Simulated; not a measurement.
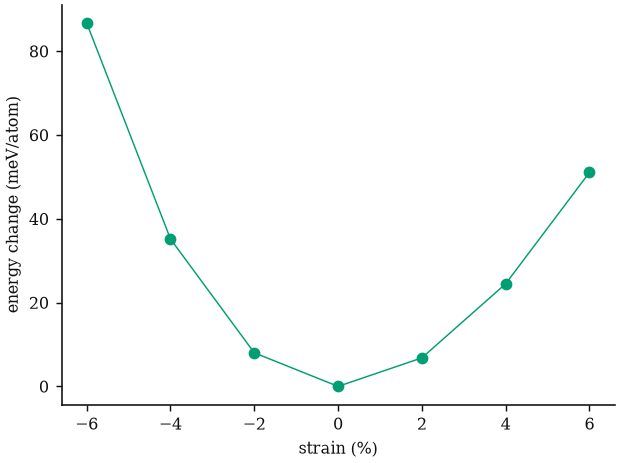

Plotted: energy change against strain for LiHg, space group Pm-3m (No. 221).

Structure:
```
CELL_PARAMETERS angstrom
3.29486 0.00000 0.00000
0.00000 3.29486 0.00000
0.00000 0.00000 3.29486
ATOMIC_POSITIONS crystal
Li 0.00000 0.00000 0.00000
Hg 0.50000 0.50000 0.50000
```

Calculation: energy, stress and cell of a relaxed crystal along a series of strains, atoms and what the cell freedom names relaxed within the symmetry; stress is positive in compression; plane waves with PAW datasets, Γ-centred k mesh; energies extrapolated to zero smearing. Level: r2SCAN, no spin polarisation.

```tsv
setting	value
wave cutoff	500 eV
k mesh	12×12×12
occupations	Gaussian
smearing width	0.1 eV
strain kind	isotropic
cell freedom	cell held, all vectors scaled
```

From this curve and the settings, what does the calculation give for the volume change and stress xx at the same points?

The volume change rises from −16.94 % at strain −6 % to 19.10 % at 6 %. The stress xx falls from 11.04 GPa at strain −6 % to −4.01 GPa at 6 %, and changes sign near 0 %.

```
strain (%)  volume change (%)  stress xx (GPa)
        -6             -16.94            11.04
        -4             -11.53             6.23
        -2              -5.88             2.62
         0               0.00             0.00
         2               6.12            -1.80
         4              12.49            -3.10
         6              19.10            -4.01
```

Time and hardware: 7 timed runs behind this (r2SCAN single point; inputs of 2 atoms) took 2.5 to 4.6 s of wall time each (median 3.4 s), on one thread (processor not recorded). The program was a development build.
